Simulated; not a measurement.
# Single-point calculation, with input and output: ZnO (part 1 of 2)

- system: ZnO (4 atoms in the cell)
- method: DFT, dielectric-dependent PBE0 (fraction 1/eps_inf of PBE), plane waves, PAW, no spin polarisation

The structure derives from an entry of the Crystallography Open Database. The geometry comes from this level: r2SCAN.

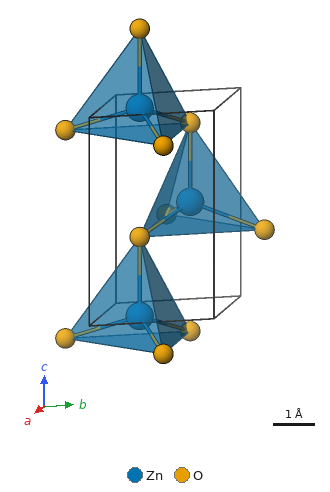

Fig. 1: The structure as given in the input (polyhedral view of the cell of the calculation, seen slightly off an axis; polyhedra are completed across the faces of the cell).

## Key numbers

```tsv
quantity	value
outcome	converged
space group (tolerance 0.01 Å)	P6₃mc (186)
electrons treated	36
free energy	−7773.6783 eV
Fermi energy	6.021 eV
gap on the k-point mesh	2.69 eV
pressure	2.36 GPa
largest force (length of the vector)	0.005 eV/Å
hardware	2 threads of Arm Neoverse V2, 128 GiB of memory available, shared host
wall time	1.7 min (CPU time 3.3 min)
peak memory	1.4 GiB
```

## Notes

The program warns: the exchange loop's threshold is looser than advised for the stress; the SCF threshold is looser than advised for the printed stress.

## The input
```yaml
crystal:
  lattice:
    - [3.2353520104, 0.0, 0.0]
    - [-1.6176760052, 2.8018970312, 0.0]
    - [0.0, 0.0, 5.2109135507]
  atoms:
    - { symbol: Zn, position: [0.3333333333, 0.6666666667, 0.4996551295] }
    - { symbol: Zn, position: [0.6666666667, 0.3333333333, -0.0003448705] }
    - { symbol: O, position: [0.6666666667, 0.3333333333, 0.3793548705] }
    - { symbol: O, position: [0.3333333333, 0.6666666667, 0.8793548705] }
  host: atoms
kpoints:
  mp_grid: { grid: [6, 6, 4] }
  band_path:
    path:
      - [0.0, 0.0, 0.0]
      - [0.5, 0.0, 0.0]
      - [0.3333333333, 0.3333333333, 0.0]
      - [0.0, 0.0, 0.5]
      - [0.5, 0.0, 0.5]
      - [0.3333333333, 0.3333333333, 0.5]
    npoints: 1
hamiltonian:
  xc:
    exchange: pbe
    correlation: pbe
    exx: { coeff: inverse_dielectric }
scf:
  occupations: { method: fixed }
  n_extra_bands: 5
output:
  forces: true
  stress: true
  eigenvalues: true
  write_density: true
  write_potential: true
  elf: true
  volumetric_format: npy
```

Launch command:
```bash
dft run input.yaml --threads 2 --pin off --max-ram 4608MiB --backend cpu --events-out ev --progress --plain --runs-dir out
```

## Output
```
Warning: output.stress: scf.convergence.dr2_threshold = 1e-7 eV (the SCF's general default) is looser than the 4e-10 eV advised for a printed stress (1e-10 eV for each atom of the cell: 4). What an SCF threshold leaves in a stress goes as its square root, and in the free energy as the threshold itself, and one threshold admits the most on a small cell: of the crystals measured, under no hybrid functional and no lock of the moments, on runs that ended without the residual-converged pass, on stresses that held no estimate of that error, the worst erred by over 100 MPa in a component at 1e-7 eV an atom and by under 5 at 1e-10. Set scf.convergence.dr2_threshold to 4e-10 eV or tighter. The threshold is an SCF's pass mark: one that does not reach it within its budget of iterations ends unconverged, or closes short of it on a stop that the run arms, and scf.convergence.dr2_threshold's page says what that costs each kind of run
Warning: output.stress: scf.exx.energy_threshold = 1e-6 eV is looser than the 4e-8 eV advised for a stress under a hybrid functional (1e-8 eV for each atom of the cell: 4). Every SCF of the exchange loop can meet its threshold on dr2 while the loop round them stops early: no threshold on dr2 bounds what that leaves in the stress. Set scf.exx.energy_threshold to 4e-8 eV or tighter. The threshold is the loop's pass mark: a loop that does not reach it within its budget of cycles ends unconverged, and scf.exx.energy_threshold's page has the law
scf.n_extra_bands = 5 over 18 filled bands (N_el = 36.0): the run solves 23 bands
the fraction of exact exchange is that of a crystal of Zn2O2
Engine: dft, aarch64-unknown-linux-gnu
Pseudopotentials: kind: paw
Pseudopotential: Zn, paw, valence charge 12, recommended cutoff 420 eV (normal), Zn.paw
Pseudopotential: O, paw, valence charge 6, recommended cutoff 420 eV (normal), O.paw
Functional definition: unnamed
  parameter a_1 = 0.25
  exchange = (1 - a_1)*pbe_x + a_1*exact_x
  correlation = pbe_c
  a weight of exact exchange comes from the crystal, and the text's number only plans the run
Solving k-mesh 6×6×4 for the fraction of exact exchange
ε∞ on k-mesh 6×6×4 of a primitive cell, without crystal.supercell, crystal.defects and total_charge: xx 5.0594, yy 5.0594, zz 5.1182; 3/Tr ε∞, of that cell with its empty space = 0.1968884795842457; solved inside the basis of its states, on 10×10×6 points, each entry to 0.0212, at a least direct gap of 0.808 eV
davidson cushion auto → on  (no smearing: the cushion is to keep the highest requested band from converging to the state above it; pin scf.eigensolver.cushion to override)
Crystal: 4 atoms, lattice volume = 47.238 Å³
Basis set: ecut = 420 eV, 941 PW (Γ), exchange–correlation on 48×48×72 points (8 copies of the dense FFT grid, shifted against one another)
Bands: 23, of which v1, the nominal top of the filled ones, is band 18 counted from 1 (17 counted from 0)
Symmetry: 12 space group operations
Space group: P63mc (ITA 186), of the structure as read, at distance tolerance 3.6e-5 Å
k-points: 21 of 144 (time reversal used)
Non-local potential: Zn, projectors of the file, l = 0: 2, l = 1: 2, l = 2: 3, l = 3: 1
Non-local potential: O, projectors of the file, l = 0: 2, l = 1: 2, l = 2: 1
PAW form: soft (Blöchl's): semilocal exchange-correlation on the pseudo side does not see the compensation charge
PAW frozen core: Zn, regenerated for the run's functional, and the local potential with it (the file was generated under x = pbe(κ = 0.804, μ = 0.2195149727645171), c = pbe(β = 0.06672455060314922))
PAW frozen core: O, regenerated for the run's functional, and the local potential with it (the file was generated under x = pbe(κ = 0.804, μ = 0.2195149727645171), c = pbe(β = 0.06672455060314922))
PAW one-centre angular grid: Zn, 590 points (default); XC on 64 Gauss nodes
PAW one-centre angular grid: O, 110 points (default); XC on 64 Gauss nodes
Initial density: superposition of atomic densities (neutral atoms: chi_scale 0, normalization atom), corrected by the library's trained network
Initial wavefunctions: pseudopotential atomic-orbital guess
Functional: x = pbe(κ = 0.804, μ = 0.2195149727645171), c = pbe(β = 0.06672455060314922), warm-up for x = 0.8031115204157543 pbe(κ = 0.804, μ = 0.2195149727645171) + 0.1968884795842457 exact, c = pbe(β = 0.06672455060314922)
SCF iter   1: F=—  HF=-7773.661104 eV  |F-HF|=—  |Δ(HF+E_count)|=         —  Δρ=1.81e-3  dr2=8.00e-4  ethr=1.77e-3  ⟨swp⟩=8.7  Hψ=2425  notcnv=0
preconditioner: auto → none  [insulator: Δε(μ)=0.824 eV  Ē_g=13.520 eV  n_scr=22 (ndim 8)  ℏωp=32.4 eV  f_vac=0.034]
SCF iter   2: F=—  HF=-7773.661613 eV  |F-HF|=—  |Δ(HF+E_count)|=   5.09e-4  Δρ=1.04e-3  dr2=2.65e-4  ethr=2.22e-6  ⟨swp⟩=4.7  Hψ=2007  notcnv=0
iter 3 solved again at ethr=3.01e-8 eV; its pass at ethr=7.37e-7 eV (dr2=1.08e-5 eV) is discarded
SCF iter   3: F=-7773.661581 eV  HF=-7773.661516 eV  |F-HF|=6.50e-5  |Δ(HF+E_count)|=   9.69e-5  Δρ=2.80e-4  dr2=1.09e-5  ethr=3.01e-8  ⟨swp⟩=2.0  Hψ=2581  notcnv=0
SCF 1 stopped early in 3 iterations: F = -7773.661581 eV  dr2 = 1.09e-5
  greatest PAW one-centre occupation: 0.987 electrons in one spin orbital (limit 2), on the Zn atom at site 0 (counted from 0), in its partial waves of l = 2
Initial density: handed on by an earlier stage of this run
Initial wavefunctions: those handed on with the density
Functional: x = 0.8031115204157543 pbe(κ = 0.804, μ = 0.2195149727645171) + 0.1968884795842457 exact, c = pbe(β = 0.06672455060314922)
Frozen-core exchange: fock
SCF iter   1: F=—  HF=-7773.699656 eV  |F-HF|=—  |Δ(HF+E_count)|=         —  Δρ=2.03e-2  dr2=1.07e-1  ethr=3.03e-7  ⟨swp⟩=7.4  Hψ=2801  notcnv=0
preconditioner: auto → none  [insulator: Δε(μ)=2.736 eV  Ē_g=16.500 eV  n_scr=22 (ndim 8)  ℏωp=32.4 eV  f_vac=0.033]
SCF iter   2: F=—  HF=-7773.668137 eV  |F-HF|=—  |Δ(HF+E_count)|=   3.15e-2  Δρ=3.49e-3  dr2=4.59e-3  ethr=3.03e-7  ⟨swp⟩=5.0  Hψ=2344  notcnv=0
SCF iter   3: F=—  HF=-7773.678863 eV  |F-HF|=—  |Δ(HF+E_count)|=   1.07e-2  Δρ=4.58e-3  dr2=5.03e-3  ethr=3.03e-7  ⟨swp⟩=4.6  Hψ=2034  notcnv=0
SCF iter   4: F=—  HF=-7773.678143 eV  |F-HF|=—  |Δ(HF+E_count)|=   7.20e-4  Δρ=1.75e-3  dr2=6.48e-4  ethr=3.03e-7  ⟨swp⟩=4.0  Hψ=1801  notcnv=0
SCF iter   5: F=—  HF=-7773.678914 eV  |F-HF|=—  |Δ(HF+E_count)|=   7.71e-4  Δρ=9.09e-4  dr2=2.64e-4  ethr=3.03e-7  ⟨swp⟩=3.4  Hψ=1573  notcnv=0
SCF iter   6: F=—  HF=-7773.678843 eV  |F-HF|=—  |Δ(HF+E_count)|=   7.05e-5  Δρ=4.22e-4  dr2=8.28e-5  ethr=3.03e-7  ⟨swp⟩=3.1  Hψ=1554  notcnv=0
SCF iter   7: F=-7773.678819 eV  HF=-7773.678820 eV  |F-HF|=1.28e-6  |Δ(HF+E_count)|=   2.31e-5  Δρ=3.28e-5  dr2=1.25e-6  ethr=2.04e-7  ⟨swp⟩=3.0  Hψ=1202  notcnv=0
SCF 2 stopped early in 7 iterations: F = -7773.678819 eV  dr2 = 1.25e-6
  Residual-converged pass: ⟨swp⟩=4.0  Hψ=1607  notcnv=0  max |occ|·‖R‖ = 6.4e-6 eV (tolerance 6.7e-6 eV)  dr2=1.19e-6  dr2_onsite=2.81e-8  max |Δocc| = 0.0e0
  greatest PAW one-centre occupation: 0.989 electrons in one spin orbital (limit 2), on the Zn atom at site 1 (counted from 0), in its partial waves of l = 2
hybrid outer 1: dexx = +1.616e-2 eV, tail = 3.87e-5 eV
Frozen-core exchange: fock
SCF iter   1: F=—  HF=-7773.678265 eV  |F-HF|=—  |Δ(HF+E_count)|=         —  Δρ=8.94e-5  dr2=2.84e-6  ethr=5.38e-7  ⟨swp⟩=3.0  Hψ=1152  notcnv=0
preconditioner: auto → none  [insulator: Δε(μ)=2.689 eV  Ē_g=16.309 eV  n_scr=22 (ndim 8)  ℏωp=32.4 eV  f_vac=0.044]
SCF iter   2: F=—  HF=-7773.678266 eV  |F-HF|=—  |Δ(HF+E_count)|=   5.21e-7  Δρ=1.20e-5  dr2=1.32e-7  ethr=5.81e-9  ⟨swp⟩=4.0  Hψ=1768  notcnv=0
SCF iter   3: F=—  HF=-7773.678267 eV  |F-HF|=—  |Δ(HF+E_count)|=   5.79e-7  Δρ=1.32e-5  dr2=4.94e-8  ethr=9.69e-11  ⟨swp⟩=4.2  Hψ=1985  notcnv=0
SCF iter   4: F=—  HF=-7773.678267 eV  |F-HF|=—  |Δ(HF+E_count)|=   2.83e-8  Δρ=1.53e-6  dr2=2.05e-9  ethr=9.69e-11  ⟨swp⟩=3.9  Hψ=1555  notcnv=0
SCF iter   5: F=-7773.678267 eV  HF=-7773.678267 eV  |F-HF|=1.44e-9  |Δ(HF+E_count)|=   1.18e-8  Δρ=2.30e-6  dr2=1.56e-9  ethr=1.43e-12  ⟨swp⟩=4.8  Hψ=1660  notcnv=0  defer=1
SCF 3 converged in 5 iterations: F = -7773.678267 eV  dr2 = 1.56e-9
  Residual-converged pass: ⟨swp⟩=2.8  Hψ=1002  notcnv=0  max |occ|·‖R‖ = 6.2e-7 eV (tolerance 6.3e-7 eV)  dr2=1.56e-9  dr2_onsite=4.34e-10  max |Δocc| = 0.0e0
  greatest PAW one-centre occupation: 0.989 electrons in one spin orbital (limit 2), on the Zn atom at site 0 (counted from 0), in its partial waves of l = 2
```

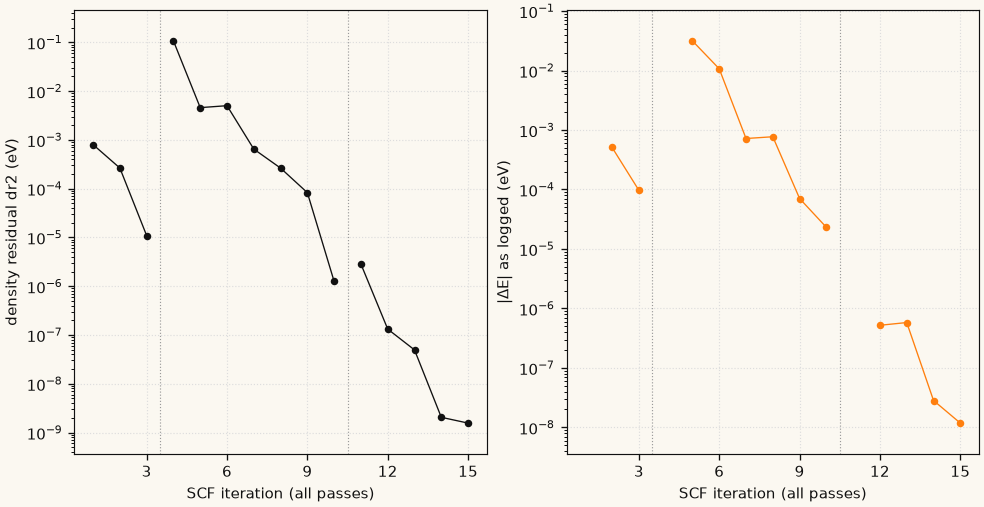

Fig. 2: Convergence of the self-consistent field: density residual dr2 and size of the energy change against the SCF iteration. The run starts with a semilocal functional; after that each stretch between dotted lines is one SCF of the hybrid functional between two exact rebuilds of the exchange operator by the outer loop. Early passes are stopped at a loose threshold. The passes take 3, 7 and 5 iterations.

```
hybrid outer 2: dexx = +5.865e-7 eV, tail = 1.29e-8 eV, Δε = 3.50e-3 eV (about 8.28e-5 eV left of the loop's levels), ΔF = 7.14e-4 eV/Å (tail 2.01e-4)
NSCF: frozen V_eff on 6 k-points
hybrid SCF converged: 2 outer / 12 inner (+3 warm-up), last move |dexx| = 5.86e-7 eV, tail = 1.29e-8 eV
Stability not checked: this state was not tested for a lower state beside it, because the functional holds exact exchange (a hybrid, or Hartree-Fock), whose exchange loop this test does not read (fock_operator; see scf.lower_state_search)
Free energy (F): -7773.678267 eV
Frozen-core exchange: fock
Harris-Foulkes:  -7773.678267 eV  (|F-HF|=1.44e-9)
Internal energy: -7773.678267 eV  (E = F + TS)
E sigma→0 (E₀):  -7773.678267 eV
Fermi energy:    6.021296 eV
--- Per-component energies (eV) ---
  E_band       = -1.070468
  E_kinetic    = 613.370830
  E_local      = -4007.903057  (includes V_loc(G=0)·N_el)
  E_nonlocal   = 1340.676103
  E_hartree    = 1655.944262
  E_xc         = -343.265085
  E_vxc        = -237.576230  (∫ρ·V_xc dr)
  E_exx        = -108.343347  (= α·E_x^exact, valence–valence)
  E_paw        = -3954.783806  (= ΣΔE_a)
  E_vpaw       = -804.846613  (= ΣTr[D̂ρ^β])
  E_aug_tail   = 0.004170  (compensation charges beyond the density's cutoff)
  E_ewald      = -2970.264469
  E_core_change = 0.886132  (= ΣΔE_core)
  E_smearing   = -0.000000  (= −TS)
  E_closure    = 0.000000  (closes the sum)
  Σ components = -7773.678267   (vs F -7773.678267, Δ=0.00e0)
--- Forces (eV/Å), atoms counted from 1 ---
  atom   1  Zn     0.00000000    -0.00000000    -0.00478670
  atom   2  Zn     0.00000000     0.00000000    -0.00478670
  atom   3  O      0.00000000    -0.00000000     0.00477665
  atom   4  O      0.00000000     0.00000000     0.00477665
  max |Σ_I F_I| component: 2.01e-5 eV/Å
```
